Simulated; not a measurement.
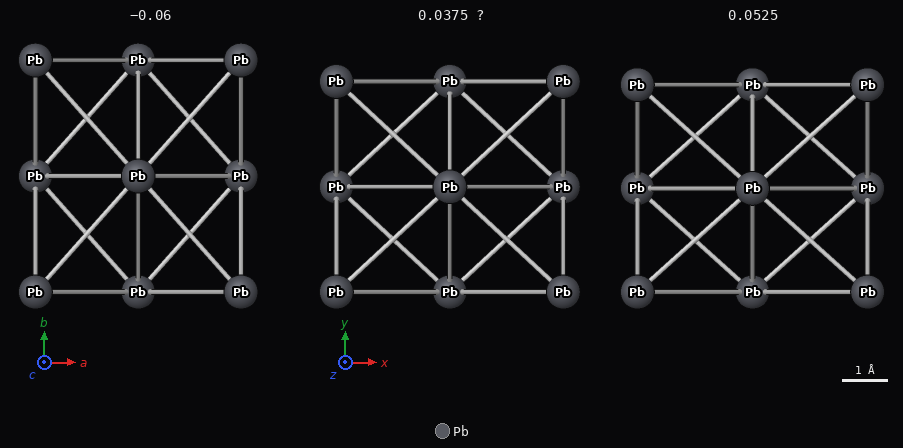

A scan of a crystal of Pb (Fm-3m): the cell is strained along x and oppositely along y, with the atoms kept at their fractional coordinates. x, y and z are the Cartesian axes of the input. A ball-and-stick model of the conventional cell (4 times the calculation's cell), repeated 1 × 1 × 2 with one cell outlined, seen along the c axis. Lengths and directions refer to the drawn axes.

Method: DFT PBEsol, scalar-relativistic, plane waves, PAW. (plane-wave cutoff 420 eV; k-point mesh 16 × 16 × 16; occupations gaussian; smearing width 0.15 eV; no spin polarisation). Energies (free energies at the smearing named) are counted from the cell as listed in its source, which wasn't relaxed.

```csv
strain,ΔE (meV/atom)
−0.0600,10.7
−0.0300,3.2
0.0000,0.0
0.0075,0.2
0.0150,0.7
0.0225,1.8
0.0375,?
0.0450,6.7
0.0525,8.6
```

**One row is withheld. What is its energy?**

A straight line between the two neighbours gives 5.1 meV/atom. A cubic through the four nearest rows (0.0150, 0.0225, 0.0450, 0.0525) gives, with Lagrange weights, (−0.2000)(0.7) + (0.5000)(1.8) + (1.0000)(6.7) + (−0.3000)(8.6) = 4.9 meV/atom. The calculation gives 4.9 meV/atom, so the cubic is right to the digits shown and the straight line 0.2 meV/atom too high.

The whole profile:

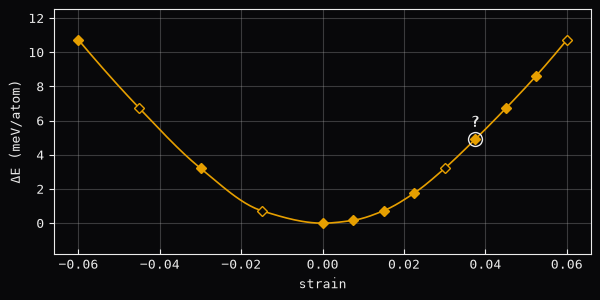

Timing: 9 of the runs behind this (PBEsol single point) needed 4.2 to 15 s of wall time each (median 11 s), on one thread of Arm Neoverse V1. Launch command: `dft run input.yaml --threads 1 --pin off --max-ram 2560MiB --backend cpu --events-out ev --progress --plain --runs-dir out`. The hosts were shared, so the times are rough. The program was a development build.
